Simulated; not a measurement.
**Single-point calculation, with input and output: Al₃₆H₁₀C₄O (part 2 of 2)**

Continued. System: Al₃₆H₁₀C₄O (slab, 51 atoms in the cell). Method: DFT PBE+D3(BJ), scalar-relativistic, plane waves, PAW, no spin polarisation; cutoff 420 eV, 3×3×1 k-mesh, Gaussian smearing of 0.1 eV. The structure derives from an entry of the Crystallography Open Database. It belongs to a series of runs on one base structure; here: the whole at its places in the relaxed adsorbed structure.

Output, continued
```
--- Forces (eV/Å), atoms counted from 1 ---
  atom   1  Al    -0.00159715    -0.00017998    -0.44395609
  atom   2  Al    -0.00065576    -0.00059136    -0.44506750
  atom   3  Al    -0.00369887     0.00249930    -0.45095703
  atom   4  Al    -0.00247305     0.00145731    -0.44007688
  atom   5  Al    -0.00322822     0.00046415    -0.44163214
  atom   6  Al    -0.00360197    -0.00056902    -0.44446287
  atom   7  Al    -0.00223249     0.00036717    -0.44299352
  atom   8  Al    -0.00245527    -0.00178171    -0.44250156
  atom   9  Al     0.00107673     0.00319975    -0.44877070
  atom  10  Al     0.00715130     0.00148968     0.44751956
  atom  11  Al     0.01273164    -0.00419320     0.44116773
  atom  12  Al     0.00793576     0.00115836     0.44366890
  atom  13  Al     0.00435369     0.00227493     0.44871342
  atom  14  Al     0.00052393    -0.00286364     0.44755652
  atom  15  Al     0.00455951    -0.00090599     0.45130827
  atom  16  Al     0.00395194     0.00128172     0.44499884
  atom  17  Al     0.00235162    -0.00167961     0.44386940
  atom  18  Al     0.00243115    -0.00122304     0.43952975
  atom  19  Al    -0.00063842     0.00066527    -0.00045450
  atom  20  Al    -0.00028871     0.00125407    -0.00001625
  atom  21  Al     0.00008769     0.00013037    -0.00030506
  atom  22  Al     0.00016275     0.00080989     0.00018941
  atom  23  Al    -0.00011941     0.00115402    -0.00098221
  atom  24  Al     0.00015072     0.00104999    -0.00029165
  atom  25  Al    -0.00042793     0.00097549    -0.00031546
  atom  26  Al     0.00000334     0.00128465    -0.00014194
  atom  27  Al    -0.00037515     0.00081025    -0.00019529
  atom  28  Al    -0.00061047    -0.00045425    -0.00063076
  atom  29  Al    -0.00025346     0.00092779    -0.00093171
  atom  30  Al     0.00040142     0.00074328    -0.00055036
  atom  31  Al     0.00032463    -0.00040473    -0.00570327
  atom  32  Al    -0.00373496    -0.00560336     0.00883449
  atom  33  Al     0.00008663    -0.00088813    -0.00106644
  atom  34  Al     0.00110097     0.00005855    -0.00050089
  atom  35  Al    -0.00126768     0.00000081    -0.00030020
  atom  36  Al    -0.00016413     0.00100669    -0.00110713
  atom  37  C     -0.00805431    -0.00137326     0.00325192
  atom  38  C     -0.00445311    -0.00359289    -0.00918686
  atom  39  C     -0.01484266    -0.00132152     0.00264214
  atom  40  C     -0.01317594    -0.00201053    -0.00444319
  atom  41  O     -0.01100768    -0.00201936     0.00993814
  atom  42  H      0.01573280     0.00664981     0.01410853
  atom  43  H     -0.00374497    -0.01882331     0.00171788
  atom  44  H      0.00315068     0.00494146    -0.02031788
  atom  45  H     -0.00720523     0.00269959    -0.00040052
  atom  46  H      0.01422406     0.00945301     0.01290289
  atom  47  H      0.00216463     0.00691960    -0.01886060
  atom  48  H      0.01395729     0.00811270     0.01396840
  atom  49  H     -0.00476812    -0.01577116     0.00476355
  atom  50  H     -0.00653605     0.00053951     0.00335487
  atom  51  H      0.00295834     0.00186822    -0.01689080
  max |Σ_I F_I| component: 3.79e-5 eV/Å
--- Band table (eV; the first three rows and the last of 5) ---
  k-point 0: bands = ["-21.1773", "-15.4347", "-12.9142", "-12.8715", "-10.9663", "-9.9000", "-9.7695", "-8.9164", "-8.9155", "-8.9140", "-8.9106", "-7.8969", "-7.7638", "-7.7568", "-7.7525", "-7.7401", "-7.5868", "-6.9373", "-6.8972", "-6.8927", "-6.8923", "-6.8893", "-6.8319", "-5.9021", "-5.7596", "-5.7512", "-5.7492", "-5.7410", "-5.6139", "-5.5696", "-5.5663", "-5.5573", "-5.4441", "-5.1041", "-4.9433", "-4.6881", "-4.3812", "-4.2166", "-3.6356", "-3.5830", "-3.5798", "-3.5778", "-3.5121", "-3.0057", "-3.0043", "-3.0001", "-2.9872", "-2.8697", "-2.8640", "-2.8564", "-2.8397", "-2.5380", "-2.1114", "-1.8277", "-1.8250", "-1.8208", "-1.8152", "-1.6406", "-1.6403", "-1.6394", "-1.6350", "-1.0171", "-1.0096", "-1.0067", "-0.9988", "-0.6698", "-0.6561", "-0.6487", "-0.6375", "-0.5837", "-0.5815", "-0.5772", "-0.5750", "-0.0873", "-0.0853", "-0.0845", "-0.0830", "0.3140", "0.3157", "0.3171", "0.3194", "0.7360", "0.9730", "0.9747", "0.9778", "0.9803", "1.2899", "1.3047", "1.3111", "1.3156", "1.5270", "1.5294", "1.5328", "1.5349", "2.6511", "2.6840", "2.6999", "2.7164", "2.9285", "2.9392", "2.9473", "2.9486", "2.9898", "3.0705", "3.0769", "3.0785", "3.0806", "3.4956", "3.8746", "3.8826", "3.8868", "3.8905", "4.0117", "4.5258", "4.6299", "4.6371", "4.6510", "4.6998", "4.7759", "4.8191", "4.9365"]
  k-point 1: bands = ["-21.1773", "-15.4346", "-12.9145", "-12.8717", "-10.7370", "-10.0521", "-9.8818", "-9.5582", "-8.8829", "-8.6897", "-8.6865", "-8.0142", "-8.0114", "-7.8828", "-7.5345", "-7.5280", "-7.3646", "-7.3388", "-6.9491", "-6.8665", "-6.8485", "-6.8261", "-6.6759", "-6.1943", "-5.8863", "-5.5081", "-5.3513", "-5.3484", "-5.3432", "-5.3396", "-5.3335", "-5.0967", "-4.7530", "-4.7138", "-4.6761", "-4.6474", "-4.3822", "-4.2315", "-4.2224", "-4.2100", "-4.2031", "-4.0323", "-4.0120", "-3.5291", "-3.4222", "-3.4191", "-2.7927", "-2.7881", "-2.6442", "-2.6399", "-2.3461", "-2.3226", "-2.3184", "-2.1955", "-2.1756", "-2.1457", "-2.0756", "-2.0627", "-2.0444", "-2.0068", "-1.9785", "-1.6927", "-1.6214", "-1.6126", "-1.3568", "-1.0348", "-1.0266", "-0.4502", "-0.4377", "-0.2121", "-0.2067", "-0.1646", "0.1814", "0.1921", "0.3054", "0.4643", "0.4669", "0.5188", "0.5199", "0.8406", "0.8427", "0.9343", "0.9435", "1.0944", "1.0961", "1.1579", "1.6029", "1.8742", "1.8832", "2.0416", "2.0434", "2.1433", "2.1480", "2.6692", "2.6716", "2.7710", "2.8586", "2.8876", "2.9342", "2.9360", "2.9432", "3.1022", "3.1277", "3.1305", "3.1673", "3.1714", "3.2060", "3.5266", "3.5479", "3.6334", "3.6363", "3.6710", "3.6801", "3.6918", "3.8931", "3.9818", "3.9849", "4.0069", "4.2386", "4.3099", "4.3815"]
  k-point 2: bands = ["-21.1773", "-15.4347", "-12.9142", "-12.8717", "-10.7370", "-10.0519", "-9.8818", "-9.5585", "-8.8835", "-8.6890", "-8.6870", "-8.0139", "-8.0114", "-7.8838", "-7.5344", "-7.5287", "-7.3649", "-7.3388", "-6.9490", "-6.8654", "-6.8520", "-6.8265", "-6.6730", "-6.1944", "-5.8795", "-5.5222", "-5.3521", "-5.3495", "-5.3474", "-5.3353", "-5.3232", "-5.0965", "-4.7511", "-4.7182", "-4.6776", "-4.6419", "-4.3853", "-4.2303", "-4.2213", "-4.2142", "-4.1984", "-4.0329", "-4.0105", "-3.5310", "-3.4218", "-3.4198", "-2.7942", "-2.7869", "-2.6498", "-2.6381", "-2.3407", "-2.3228", "-2.3182", "-2.1970", "-2.1755", "-2.1385", "-2.0791", "-2.0614", "-2.0527", "-2.0055", "-1.9697", "-1.6999", "-1.6197", "-1.6134", "-1.3597", "-1.0334", "-1.0276", "-0.4492", "-0.4324", "-0.2132", "-0.2072", "-0.1646", "0.1797", "0.1967", "0.3028", "0.4620", "0.4691", "0.5180", "0.5206", "0.8409", "0.8430", "0.9358", "0.9404", "1.0942", "1.0964", "1.1588", "1.5989", "1.8762", "1.8819", "2.0418", "2.0429", "2.1340", "2.1498", "2.6686", "2.6718", "2.7719", "2.8544", "2.8966", "2.9331", "2.9417", "2.9446", "3.1038", "3.1245", "3.1300", "3.1673", "3.1708", "3.2147", "3.5152", "3.5567", "3.6351", "3.6366", "3.6721", "3.6789", "3.6852", "3.9300", "3.9791", "3.9854", "4.0077", "4.2457", "4.2754", "4.3703"]
  k-point 4: bands = ["-21.1773", "-15.4346", "-12.9145", "-12.8719", "-10.5080", "-9.8872", "-9.8227", "-9.8148", "-9.3343", "-9.1404", "-8.6609", "-8.6543", "-7.9859", "-7.8746", "-7.1469", "-7.1174", "-7.1140", "-6.9346", "-6.8306", "-6.4648", "-6.4510", "-6.4481", "-6.4468", "-5.9799", "-5.9702", "-5.8792", "-5.7927", "-5.4885", "-5.3113", "-5.3081", "-5.1183", "-5.1170", "-5.0924", "-4.6947", "-4.5573", "-4.4676", "-4.4655", "-4.3485", "-4.2188", "-3.9886", "-3.9876", "-3.8585", "-3.8551", "-3.8151", "-3.8000", "-3.7917", "-3.4910", "-3.3488", "-3.3434", "-3.1453", "-3.1405", "-3.1284", "-2.7503", "-2.4793", "-2.1944", "-2.0661", "-1.8714", "-1.8613", "-1.5028", "-1.4828", "-1.4189", "-1.2318", "-1.2304", "-1.1459", "-1.1433", "-1.0248", "-0.8583", "-0.6239", "-0.5137", "-0.5104", "0.0041", "0.0066", "0.0449", "0.1164", "0.4021", "0.5075", "0.5211", "0.6912", "1.0949", "1.0968", "1.1049", "1.1335", "1.1469", "1.1521", "1.3572", "1.3709", "1.4502", "1.5357", "1.7791", "1.8005", "1.8289", "1.9626", "1.9761", "2.3790", "2.5608", "2.5738", "2.7411", "2.9739", "2.9876", "3.0687", "3.2070", "3.2487", "3.2527", "3.4196", "3.4444", "3.4503", "3.4846", "3.6229", "3.6300", "3.6457", "3.8964", "3.9183", "4.0629", "4.1126", "4.1789", "4.2509", "4.2547", "4.3850", "4.4322", "4.4860", "4.5331"]
```

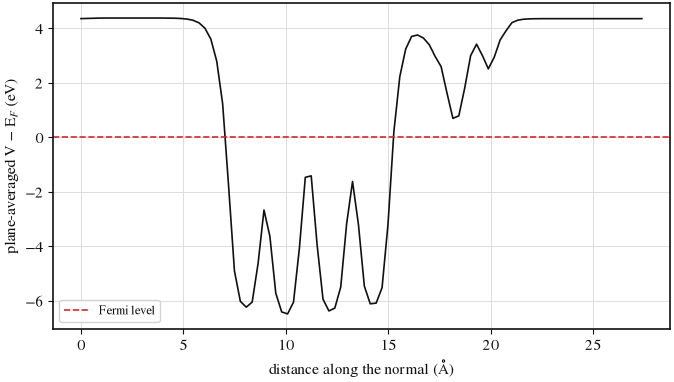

**Figure 1.** Plane average of the electrostatic potential energy of an electron across the cell, from the Fermi level. The vacuum level lies 4.36 eV above the Fermi level on the upper side and 4.38 eV on the lower.

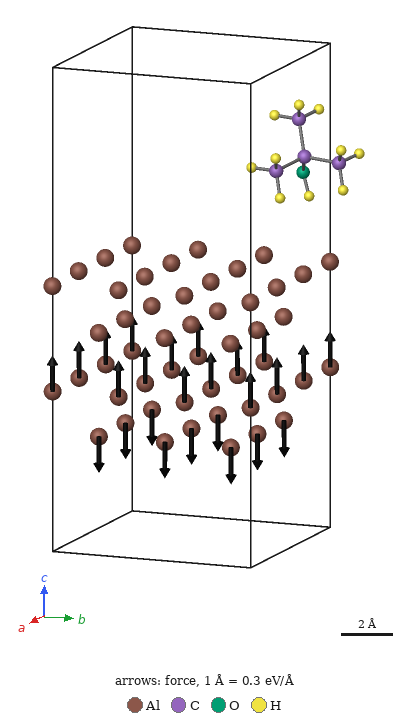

**Figure 2.** Forces on the atoms as black arrows (ball-and-stick view of the cell of the calculation, with the vacuum cut short, seen slightly off an axis); the smallest are left out. The largest act on Al3, Al9, Al10, Al13, Al14, Al15 (0.45 eV/Å); Al1, Al2, Al6, Al12, Al16, Al17 (0.45 eV/Å); Al4, Al5, Al7, Al8, Al11, Al18 (0.44 eV/Å). Atoms are counted from 1 in the order of the input and aren't labelled in the picture. The geometry is not a stationary point of this energy.

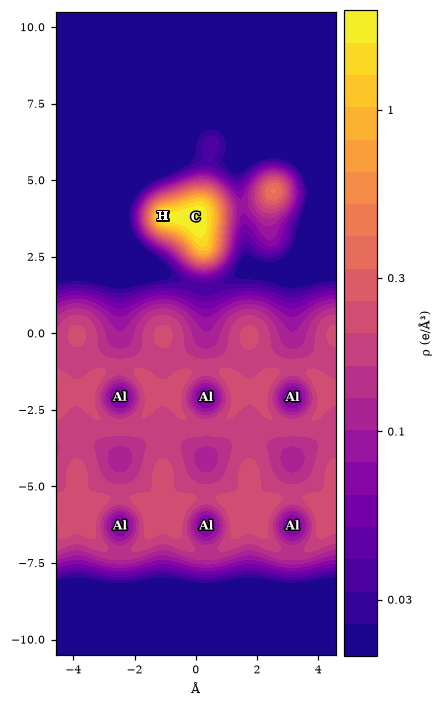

**Figure 3.** Valence pseudo-density on the (100) plane of the calculation cell, a cut from vacuum to vacuum. The section cuts through Al, C and H sites. C–H (1.10 Å): the density is about 1.9 e/Å³ at the midpoint. Al–Al (2.82 Å): ρ is about 0.22 e/Å³ halfway. The density dies away to nearly zero in the vacuum. Core electrons are frozen (PAW), so the fields are smoothed inside the atomic spheres.

Results in brief

| quantity | value |
| --- | --- |
| outcome | converged |
| electrons treated | 140 |
| free energy | −21083.2168 eV |
| work function, top face | 4.36 eV |
| work function, bottom face | 4.38 eV |
| Fermi energy | −0.292 eV |
| gap on the k-point mesh | none (metallic) |
| work function (upper face) | 4.36 eV |
| largest force (length of the vector) | 0.451 eV/Å |
| wall time | 21 s (CPU time 79 s) |
| peak memory | 4.5 GiB |
